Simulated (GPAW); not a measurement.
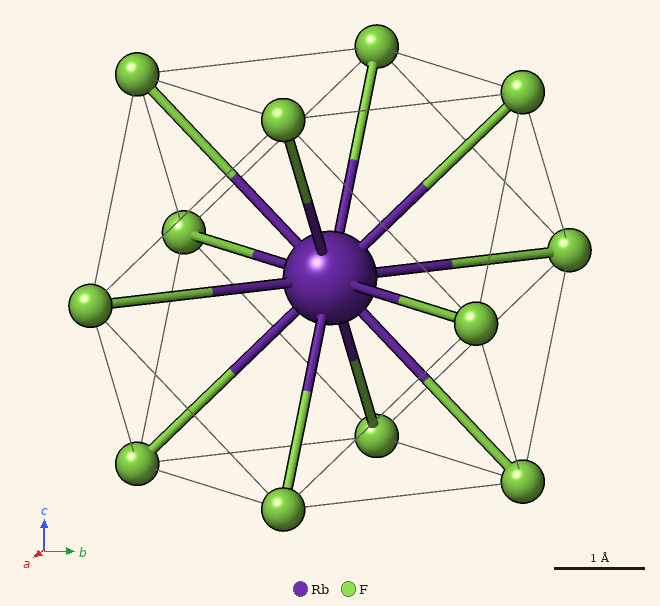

Coordination of Rb in RbCdF3 (Pm-3m). The shape measure S (0 to 100) is the computed least-squares distance from an ideal polyhedron; S = 0 means ideal. Source: a cell listed in the Materials Project, as set up for an electronic-structure calculation.

Question: Name the coordination polyhedron and say how regular it is.

Answer: RbF12: an essentially ideal cuboctahedron (coordination number 12, S = 0.00; next best icosahedron, S = 5.3).

Question: Does the central atom sit at the centroid of its ligands?

Answer: Yes, to within 0.01 Å; the site symmetry is m-3m.

Question: How long are the bonds?

Answer: 12 × Rb–F 3.13 Å. The next neighbour, not counted, lies at 3.83 Å.

The PBE single point behind this (5 atoms in its input) took 58 s on one thread of Arm Neoverse V1. The host was shared, so the time is rough.
